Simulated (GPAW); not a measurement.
System: InGaN2, space group P3m1, 4 atoms in the cell.

```xyz
4
Lattice="3.3993 0.0000 0.0000 -1.6996 2.9439 0.0000 0.0000 0.0000 5.5516" Properties=species:S:1:pos:R:3 pbc="T T T"
In    0.0000    0.0000    5.5427
Ga    1.6996    0.9813    2.7500
N     0.0000    0.0000    3.3433
N     1.6996    0.9813    0.8084
```

Method: PBEsol, PAW data sets generated in the run's folder for this functional, no spin polarisation, no spin-orbit coupling, 9×9×5 k mesh, 800 eV cutoff, Fermi-Dirac smearing of 0.05 eV (GPAW).

What does the calculation give for the electronic structure? The path is Γ–M–K–Γ–A–L–H–A|L–M|K–H.

A semiconductor. The gap along this path is 0.20 eV and direct: both edges lie at Γ. Two bands meet at the valence-band top at Γ: it is doubly degenerate (spin aside). The direct gaps are 0.20 eV at Γ and 2.69 eV at A.

LDA, GGA and most meta-GGA functionals understate gaps. The cell is at −4 GPa in this functional. The cell comes from a database of computed structures, and whether it is the stable form of this composition wasn't checked.

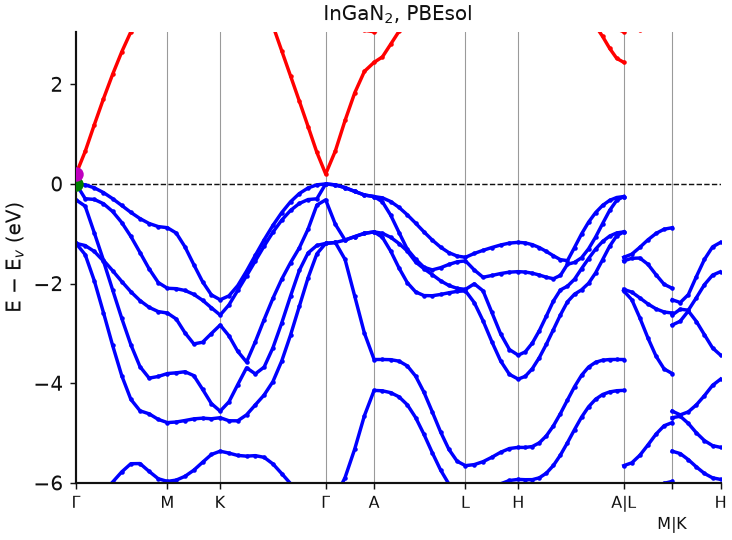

Band structure. Energies are counted from the top of the valence band.

Time and hardware: the PBEsol band structure behind this (4 atoms in its input) needed 2.7 min of wall time on one thread of Arm Neoverse V1. The host was shared with other jobs, which can slow a run.
